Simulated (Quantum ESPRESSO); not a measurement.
## Single-point calculation, with input and output: HfN

HfN (2 atoms in the cell), computed with Kohn-Sham DFT of a periodic cell, r2SCAN, SG15 PBE 1.2, no spin polarisation (Quantum ESPRESSO 7.5).

The structure derives from an entry of the Crystallography Open Database. The volume is scaled by 1.02.

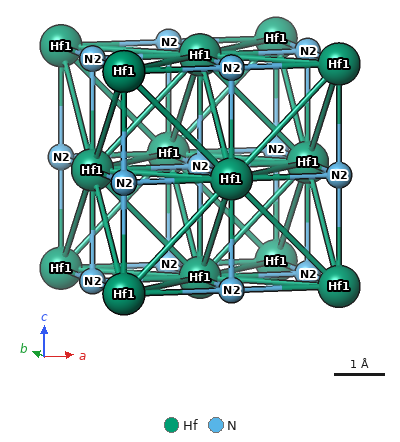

**Figure 1.** The structure as given in the input (ball-and-stick view of the cell 4 times as large as that of the calculation, set on its symmetry axes, seen slightly off an axis; atoms are numbered from 1 in the order of the input). An atom can appear more than once, as a periodic image.

**Summary**

- outcome: converged
- space group (tolerance 0.01 Å): Fm-3m (225)
- electrons treated: 31
- free energy: −6345.1413 eV
- Fermi energy: 27.256 eV
- gap on the k-point mesh: none (metallic)
- pressure: −12.32 GPa
- hardware: 2 threads of Intel Xeon (Granite Rapids), 192 GiB of memory available, shared host
- wall time: 3.7 min (CPU time 7.4 min)
- peak memory: 0.34 GiB

Further notes kept with the run: potentials made for another functional. Points of doubt noted for this run: potentials made for another functional. Spin–orbit coupling is left out, which matters for Hf. The cell holds an odd number of electrons but the run has no spin polarisation. The cell is under a tension of 12.3 GPa at this level, so it is not at its volume of zero pressure.

**The input**
```
&CONTROL
  calculation = 'scf'
  prefix = 'pwscf'
  outdir = './tmp'
  pseudo_dir = './pseudo'
  tstress = .true.
  disk_io = 'nowf'
/
&SYSTEM
  ibrav = 0
  nat = 2
  ntyp = 2
  ecutwfc = 88
  nbnd = 23
  input_dft = 'r2scan'
  occupations = 'smearing'
  smearing = 'fd'
  degauss = 0.00367493
  nosym = .true.
  nr1 = 40
  nr2 = 40
  nr3 = 40
/
&ELECTRONS
  conv_thr = 1d-08
  electron_maxstep = 120
  mixing_beta = 0.5
/
ATOMIC_SPECIES
Hf   178.4900 Hf_ONCV_PBE-1.2.upf
N     14.0070 N_ONCV_PBE-1.2.upf
CELL_PARAMETERS angstrom
   0.0000000000    2.2709408328    2.2709408328
   2.2709408328    0.0000000000    2.2709408328
   2.2709408328    2.2709408328    0.0000000000
ATOMIC_POSITIONS crystal
Hf     0.0000000000    0.0000000000    0.0000000000
N      0.5000000000    0.5000000000    0.5000000000
K_POINTS automatic
8 8 8 0 0 0
```

Command:
```bash
OMP_NUM_THREADS=1 mpirun -n 2 pw.x -nk 2 -in pw.in > pw.out
```

**Output**
```
This program is part of the open-source Quantum ESPRESSO suite
     for quantum simulation of materials; please cite
         "P. Giannozzi et al., J. Phys.:Condens. Matter 21 395502 (2009);
         "P. Giannozzi et al., J. Phys.:Condens. Matter 29 465901 (2017);
         "P. Giannozzi et al., J. Chem. Phys. 152 154105 (2020);
          URL
     in publications or presentations arising from this work. More details at

     IMPORTANT: XC functional enforced from input :
     Exchange-correlation= R2SCAN
                           (   0   0   0   0   0 497 498)
     Any further DFT definition will be discarded
     Please, verify this is what you really want

     K-points division:     npool     =       2
     Subspace diagonalization in iterative solution of the eigenvalue problem:
     a serial algorithm will be used

     G-vector sticks info
     --------------------
     sticks:   dense  smooth     PW     G-vecs:    dense   smooth      PW
     Sum         889     889    283                17573    17573    3119

     Using Slab Decomposition

     bravais-lattice index     =            0
     lattice parameter (alat)  =       6.0690  a.u.
     unit-cell volume          =     158.0680 (a.u.)^3
     number of atoms/cell      =            2
     number of atomic types    =            2
     number of electrons       =        31.00
     number of Kohn-Sham states=           23
     kinetic-energy cutoff     =      88.0000  Ry
     charge density cutoff     =     352.0000  Ry
     scf convergence threshold =      1.0E-08
     mixing beta               =       0.5000
     number of iterations used =            8  plain     mixing
     Exchange-correlation= R2SCAN
                           (   0   0   0   0   0 497 498)

     celldm(1)=   6.069036  celldm(2)=   0.000000  celldm(3)=   0.000000
     celldm(4)=   0.000000  celldm(5)=   0.000000  celldm(6)=   0.000000

     crystal axes: (cart. coord. in units of alat)
               a(1) = (   0.000000   0.707107   0.707107 )
               a(2) = (   0.707107   0.000000   0.707107 )
               a(3) = (   0.707107   0.707107   0.000000 )

     reciprocal axes: (cart. coord. in units 2 pi/alat)
               b(1) = ( -0.707107  0.707107  0.707107 )
               b(2) = (  0.707107 -0.707107  0.707107 )
               b(3) = (  0.707107  0.707107 -0.707107 )

     PseudoPot. # 1 for Hf read from file:
     Hf_ONCV_PBE-1.2.upf
     Pseudo is Norm-conserving, Zval = 26.0
     Generated using ONCVPSP code by D. R. Hamann
     Using radial grid of  602 points,  8 beta functions with:
                l(1) =   0
                l(2) =   0
                l(3) =   1
                l(4) =   1
                l(5) =   2
                l(6) =   2
                l(7) =   3
                l(8) =   3

     PseudoPot. # 2 for N  read from file:
     N_ONCV_PBE-1.2.upf
     Pseudo is Norm-conserving, Zval =  5.0
     Generated using ONCVPSP code by D. R. Hamann
     Using radial grid of  602 points,  4 beta functions with:
                l(1) =   0
                l(2) =   0
                l(3) =   1
                l(4) =   1

     atomic species   valence    mass     pseudopotential
     Hf               26.00   178.49000     Hf( 1.00)
     N                 5.00    14.00700     N ( 1.00)

     No symmetry found

   Cartesian axes

     site n.     atom                  positions (alat units)
         1        Hf     tau(   1) = (   0.0000000   0.0000000   0.0000000  )
         2        N      tau(   2) = (   0.7071068   0.7071068   0.7071068  )

     number of k points=   260  Fermi-Dirac smearing, width (Ry)=  0.0037

     Number of k-points >= 100: set verbosity='high' to print them.

     Dense  grid:    17573 G-vectors     FFT dimensions: (  40,  40,  40)

     WARNING: libxc functional with ID  497 depends
      on external parameters: check the user_guide of
      QE if you need to modify them or to check their
      default values.

     WARNING: libxc functional with ID  498 depends
      on external parameters: check the user_guide of
      QE if you need to modify them or to check their
      default values.

     Initial potential from superposition of free atoms

     starting charge      30.8759, renormalised to      31.0000
     Starting wfcs are random

     Self-consistent Calculation

     iteration #  1     ecut=    88.00 Ry     beta= 0.50
     Davidson diagonalization with overlap
     ethr =  1.00E-02,  avg # of iterations = 10.2

     total energy              =    -465.98086441 Ry
     estimated scf accuracy    <      63.43714060 Ry

     iteration #  2     ecut=    88.00 Ry     beta= 0.50
     Davidson diagonalization with overlap
     ethr =  1.00E-02,  avg # of iterations =  1.0

     total energy              =    -466.25001293 Ry
     estimated scf accuracy    <      20.23895457 Ry

     iteration #  3     ecut=    88.00 Ry     beta= 0.50
     Davidson diagonalization with overlap
     ethr =  1.00E-02,  avg # of iterations =  1.1

     total energy              =    -466.25643167 Ry
     estimated scf accuracy    <       2.09584964 Ry

     iteration #  4     ecut=    88.00 Ry     beta= 0.50
     Davidson diagonalization with overlap
     ethr =  6.76E-03,  avg # of iterations =  1.0

     total energy              =    -466.35821365 Ry
     estimated scf accuracy    <       0.01595446 Ry

     iteration #  5     ecut=    88.00 Ry     beta= 0.50
     Davidson diagonalization with overlap
     ethr =  5.15E-05,  avg # of iterations =  2.6

     total energy              =    -466.35929817 Ry
     estimated scf accuracy    <       0.00779400 Ry

     iteration #  6     ecut=    88.00 Ry     beta= 0.50
     Davidson diagonalization with overlap
     ethr =  2.51E-05,  avg # of iterations =  1.2

     total energy              =    -466.35923409 Ry
     estimated scf accuracy    <       0.00321329 Ry

     iteration #  7     ecut=    88.00 Ry     beta= 0.50
     Davidson diagonalization with overlap
     ethr =  1.04E-05,  avg # of iterations =  1.7

     total energy              =    -466.35927942 Ry
     estimated scf accuracy    <       0.00004732 Ry

     iteration #  8     ecut=    88.00 Ry     beta= 0.50
     Davidson diagonalization with overlap
     ethr =  1.53E-07,  avg # of iterations =  2.0

     total energy              =    -466.35928006 Ry
     estimated scf accuracy    <       0.00000979 Ry

     iteration #  9     ecut=    88.00 Ry     beta= 0.50
     Davidson diagonalization with overlap
     ethr =  3.16E-08,  avg # of iterations =  1.0

     total energy              =    -466.35928020 Ry
     estimated scf accuracy    <       0.00000035 Ry

     iteration # 10     ecut=    88.00 Ry     beta= 0.50
     Davidson diagonalization with overlap
     ethr =  1.12E-09,  avg # of iterations =  1.5

     total energy              =    -466.35928022 Ry
     estimated scf accuracy    <       0.00000009 Ry

     iteration # 11     ecut=    88.00 Ry     beta= 0.50
     Davidson diagonalization with overlap
     ethr =  2.77E-10,  avg # of iterations =  1.0

     total energy              =    -466.35928022 Ry
     estimated scf accuracy    <       0.00000002 Ry

     iteration # 12     ecut=    88.00 Ry     beta= 0.50
     Davidson diagonalization with overlap
     ethr =  7.66E-11,  avg # of iterations =  1.0

     End of self-consistent calculation

     Number of k-points >= 100: set verbosity='high' to print the bands.

     the Fermi energy is    27.2559 ev

!    total energy              =    -466.35928022 Ry
     estimated scf accuracy    <          2.7E-09 Ry
     smearing contrib. (-TS)   =      -0.00059082 Ry
     internal energy E=F+TS    =    -466.35868940 Ry

     The total energy is F=E-TS. E is the sum of the following terms:
     one-electron contribution =    -111.35457855 Ry
     hartree contribution      =      95.05660919 Ry
     xc contribution           =     -42.58611406 Ry
     ewald contribution        =    -407.47460598 Ry

     convergence has been achieved in  12 iterations

     Computing stress (Cartesian axis) and pressure

          total   stress  (Ry/bohr**3)                   (kbar)     P=     -123.24
  -0.00083779  -0.00000001  -0.00000000         -123.24       -0.00       -0.00
  -0.00000001  -0.00083779   0.00000000           -0.00     -123.24        0.00
  -0.00000000   0.00000000  -0.00083779           -0.00        0.00     -123.24

=------------------------------------------------------------------------------=
   JOB DONE.
=------------------------------------------------------------------------------=
```

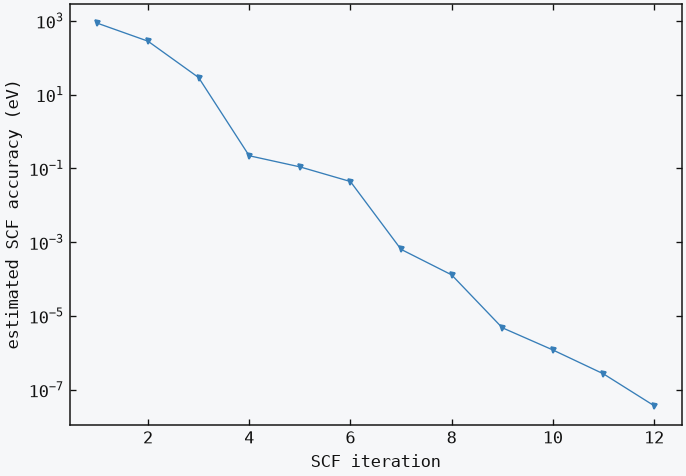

**Figure 2.** Convergence of the self-consistent field: estimated SCF accuracy against the iteration. The field takes 12 iterations in all.
